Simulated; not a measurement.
KBr

Space group Pm-3m. The cell comes from a database of computed structures, not from a measurement.

Input file:

```
crystal:
  lattice:
    - [4.043499, 0.0, 0.0]
    - [0.0, 4.043499, 0.0]
    - [0.0, 0.0, 4.043499]
  atoms:
    - { symbol: K, position: [0.0, 0.0, 0.0] }
    - { symbol: Br, position: [0.5, 0.5, 0.5] }
basis:
  ecutwfc: 420
  fft_grid_basis: typed
kpoints:
  mp_grid: { grid: [8, 8, 8] }
hamiltonian:
  xc: pbe
  pseudopotentials: { kind: paw }
scf:
  occupations: { method: gaussian, width: 0.05 }
output:
  forces: true
  stress: true
  eigenvalues: true
  bader: true
  write_density: true
  volumetric_format: npy
  elf: true
```

Command:

```sh
dft run input.yaml --threads 1 --pin off --max-ram 2560MiB --backend cpu --events-out ev --progress --plain --runs-dir out
```

The picture shows the conventional cell (a = 4.04 Å, b = 4.04 Å, c = 4.04 Å, α = 90.00°, β = 90.00°, γ = 90.00°).

These are results of an electronic-structure code, DFT PBE, scalar-relativistic, plane waves, PAW, not measurements.

Q: How does the converged density differ from a superposition of free atoms?

A: Br–K (3.50 Å): Δρ is about zero at the midpoint, so little or no bond charge builds up halfway.
- Over the whole cell, outside the masked cores, the largest gain, 0.03 e/Å³, lies 1.0 Å from a bromine nucleus, and the largest loss, 0.015 e/Å³, lies 1.8 Å from a potassium nucleus.
- The rearranged charge, half the integral of |Δρ|, is about 0.16 e an atom.
- Bader charges: K +0.83 and Br −0.83 e.

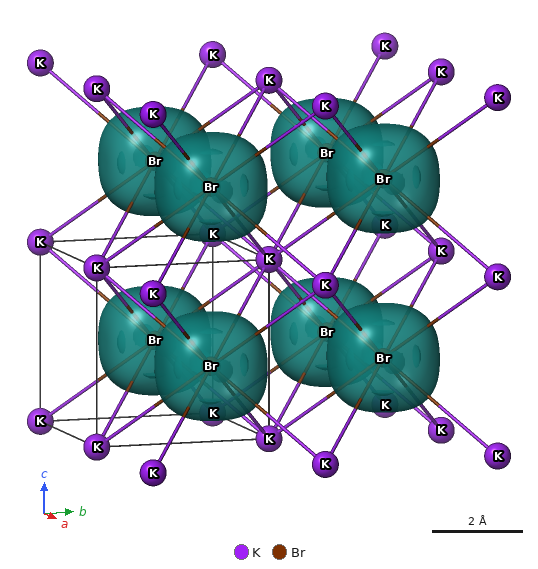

Computed deformation density: teal surfaces at +0.02, none at −0.02 e/Å³, in the conventional cell, repeated, seen slightly off an axis (the regions close to the nuclei are left out).

Cores are masked to 1.0 Å (K) and 0.8 Å (Br).

The plotted fields are those of the smooth pseudo-waves, so they aren't physical inside the PAW spheres.

Cost of the run: 13 s on 1 thread of Arm Neoverse N1, with other jobs on the host, peak memory 0.31 GiB.
